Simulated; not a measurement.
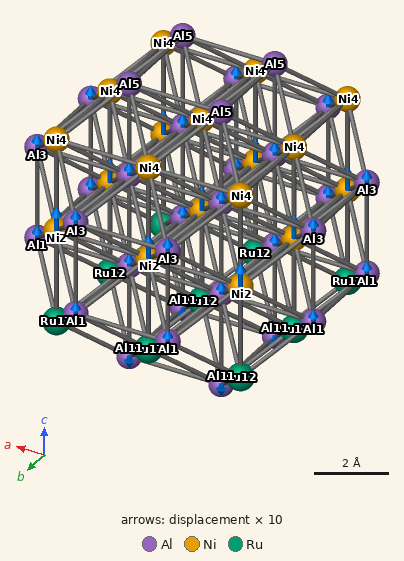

A relaxation of a crystal of Al6Ni5Ru (set up in P4/mmm). The starting structure is drawn; blue arrows show the displacements (the part carried along by the change of the cell is left out), 10 times their true length.

The picture is a ball-and-stick view of the atoms within 5.8 Å of the atom that moves most (axes of the cell of the calculation), seen from a free direction.

Case: superlattice of 5 and 1 planes along [0 0 1].

The calculation used DFT PBE, scalar-relativistic, plane waves, PAW.

The input:
```yaml
crystal:
  lattice:
    - [2.9115941801, 0.0, 0.0]
    - [0.0, 2.9115941801, 0.0]
    - [0.0, 0.0, 17.4695650808]
  atoms:
    - { symbol: Al, position: [0.0, 0.0, 0.0] }
    - { symbol: Ni, position: [0.5, 0.5, 0.0833333333] }
    - { symbol: Al, position: [0.0, 0.0, 0.1666666667] }
    - { symbol: Ni, position: [0.5, 0.5, 0.25] }
    - { symbol: Al, position: [0.0, 0.0, 0.3333333333] }
    - { symbol: Ni, position: [0.5, 0.5, 0.4166666667] }
    - { symbol: Al, position: [0.0, 0.0, 0.5] }
    - { symbol: Ni, position: [0.5, 0.5, 0.5833333333] }
    - { symbol: Al, position: [0.0, 0.0, 0.6666666667] }
    - { symbol: Ni, position: [0.5, 0.5, 0.75] }
    - { symbol: Al, position: [0.0, 0.0, 0.8333333333] }
    - { symbol: Ru, position: [0.5, 0.5, 0.9166666667] }
basis:
  ecutwfc: 420
kpoints:
  mp_grid: { grid: [12, 12, 2] }
hamiltonian:
  xc: pbe
scf:
  occupations: { method: gaussian, width: 0.1 }
output:
  forces: true
  stress: true
  eigenvalues: true
  populations: true
relax:
  adjacent_minimum: "off"
  f_tol: 0.01
  max_steps: 45
  cell: { stress_tol: 0.05 }
```

Command:
```bash
dft run input.yaml --threads 2 --pin off --max-ram 5120MiB --backend cpu --events-out ev --progress --plain --runs-dir out
```

Question: Atoms of which element are displaced furthest, and by how much?

Answer: Nickel: up to 0.075 Å, against 0.042 Å for aluminium.

Question: What did the optimiser do to the structure, and how much energy did it gain?

Answer: The largest moves relative to the cell, 0.075 Å, are those of Ni2 and Ni10. Ni2 goes along +c. By element the largest moves are Ni 0.075 Å, Al 0.042 Å. Ru stays in place. Cell: a = b 2.912 → 2.950 Å (+1.3 %), c 17.470 → 17.095 Å (−2.1 %). Volume +0.4 %. Some distances before and after: Ni2–Ni4 2.912 → 2.781 Å, Al3–Al5 2.912 → 2.817 Å, Al1–Al3 2.912 → 2.853 Å, Al11–Al11 2.912 → 2.950 Å. The space group stays P4/mmm (No. 123). Over 4 accepted moves (5 points after the start) the energy falls by 5.5 meV per atom. Largest force component: 0.29 eV/Å at the start, 0.0047 eV/Å at the end. The pressure goes from 1.15 to 0.00 GPa. The SCF was repeated once at an unchanged geometry on a basis and grid sized afresh for the cell, which shifted the energy by less than 0.05 meV per atom at most.

Run time: the PBE cell relaxation behind this (12 atoms in its input) took 41 s on 2 threads of AMD EPYC 9R45 (Zen 5), with a peak memory of 0.83 GiB. The host was shared, so the time is rough. The program was a development build.
